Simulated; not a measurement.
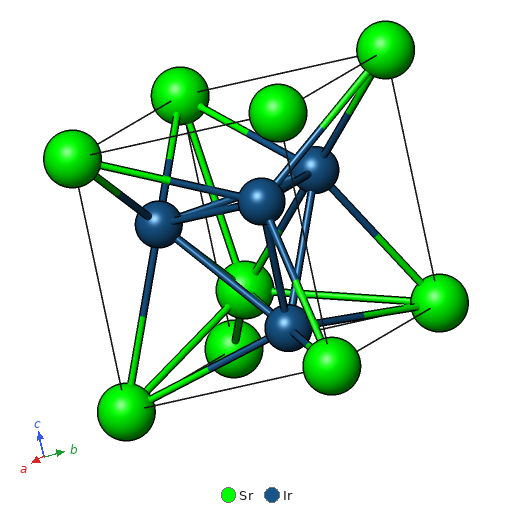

System: SrIr₂, space group Fd-3m (No. 227). The picture shows the cell.

Starting cell:
```yaml
crystal:
  lattice:
    - [0.00000, 3.79382, 3.79382]
    - [3.79382, 0.00000, 3.79382]
    - [3.79382, 3.79382, 0.00000]
  atoms:
    - { symbol: Sr, position: [0.00000, 0.00000, 0.00000] }
    - { symbol: Sr, position: [0.25000, 0.25000, 0.25000] }
    - { symbol: Ir, position: [0.62500, 0.62500, 0.62500] }
    - { symbol: Ir, position: [0.12500, 0.62500, 0.62500] }
    - { symbol: Ir, position: [0.62500, 0.62500, 0.12500] }
    - { symbol: Ir, position: [0.62500, 0.12500, 0.62500] }
```

Calculation: elastic stress-strain coefficients at zero temperature from small strains of the given cell, Voigt order xx yy zz yz xz xy, Cartesian axes of the cell vectors; plane waves with PAW datasets, Γ-centred k mesh. Level: LDA, no spin polarisation.

| setting | value |
| --- | --- |
| wave cutoff | 420 eV |
| k mesh | 8×8×8 |
| occupations | Fermi–Dirac |
| smearing width | 0.15 eV |
| ions | relaxed |
| strain amplitude | 0.005 |

Describe the result: the sound velocities against the direction of travel in the xy plane, from the elastic constants and the density.

Along x the longitudinal wave runs at 4.13 km/s and the transverse ones at 2.18 and 2.18 km/s, the same along y and z; along x + y they run at 4.28, 2.18 and 1.88 km/s (density 14.4 g/cm³). Over all directions E runs from 139 to 182 GPa, a ratio of 1.31. E is 139 GPa along x, y and z alike, and 182 GPa along the body diagonal x + y + z. The Hill averages are K = 177 GPa and G = 61 GPa, Poisson's ratio 0.35; K/G = 2.91, above Pugh's empirical 1.75, a sign of ductile behaviour in a metal.

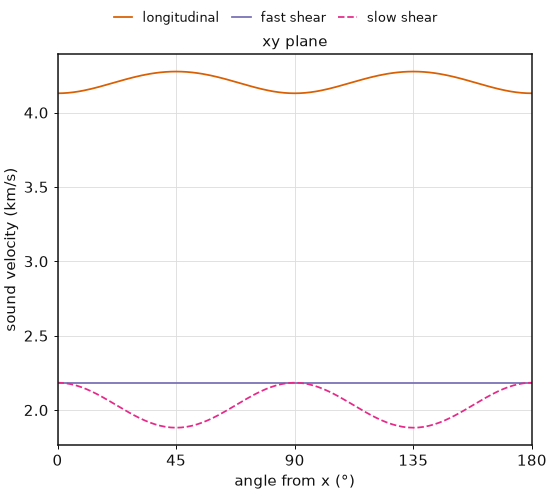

Caveats: metal sensitive to the k mesh.

Run time: the LDA elastic-constant run behind this (6 atoms in its input) took 4 min of wall time on 2 threads of Intel Xeon at 2.5 GHz (Skylake/Cascade Lake), with a peak memory of 0.75 GiB. The command was `dft run input.yaml --threads 2 --pin off --max-ram 6144MiB --backend cpu --events-out ev --progress --plain --runs-dir out`. The host was shared with other jobs. The program was a development build.
